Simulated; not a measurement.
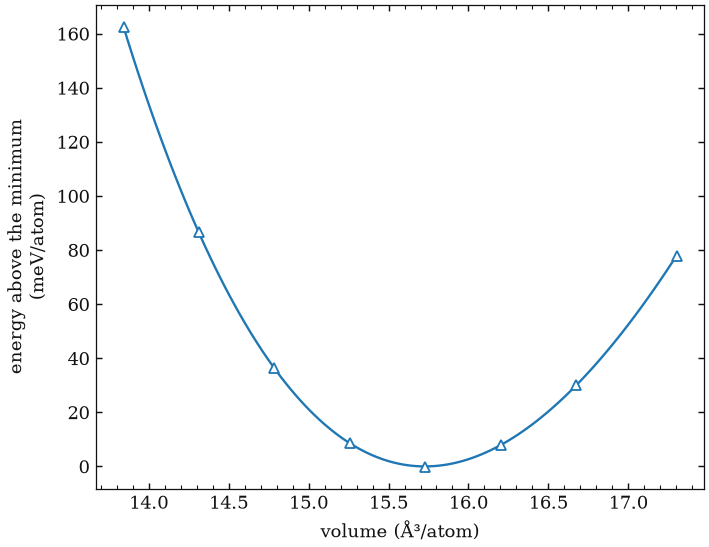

The picture above shows the energy above the minimum against volume for Zr₂N, space group P4_2/mnm (No. 136).

Starting cell:
```
CELL_PARAMETERS angstrom
5.37005 0.00000 0.00000
0.00000 5.37005 0.00000
0.00000 0.00000 3.27262
ATOMIC_POSITIONS crystal
Zr 0.29625 0.29625 0.00000
Zr 0.70375 0.70375 0.00000
Zr 0.79625 0.20375 0.50000
Zr 0.20375 0.79625 0.50000
N 0.00000 0.00000 0.00000
N 0.50000 0.50000 0.50000
```

Computed with an electronic-structure code: third-order Birch-Murnaghan fit to density functional energies at scaled volumes of the given relaxed cell, shape and atoms relaxed at each volume (as far as symmetry leaves them free); energies count from the fitted minimum; plane waves with PAW datasets, Γ-centred k mesh. Level: PBEsol, no spin polarisation.

```
       setting     value
   wave cutoff    420 eV
        k mesh    8×8×10
   occupations  Gaussian
smearing width    0.1 eV
```

From this curve and the settings, what does the calculation give for the pressure at the same points?

The pressure falls from 30.69 GPa at volume 13.842 Å³/atom to −14.55 GPa at 17.302 Å³/atom, and changes sign near 15.73 Å³/atom.

```
volume (Å³/atom)  pressure (GPa)
          13.842           30.69
          14.313           21.22
          14.785           13.05
          15.257            6.01
          15.729           -0.05
          16.201           -5.24
          16.673           -9.67
          17.302          -14.55
```

Wall-clock times with 6 atoms in the input, where recorded: PBEsol cell relaxation, 59 s on 2 threads of Arm Neoverse V1; PBEsol fixed-volume relaxation (7 runs), 62 to 90 s each on one thread of Arm Neoverse V2. Launch command of the longest: `dft run input.yaml --threads 1 --pin off --max-ram 2560MiB --backend cpu --events-out ev --progress --plain --runs-dir out`. Each time covers all that its run computed. The hosts were shared, and the program was a development build.
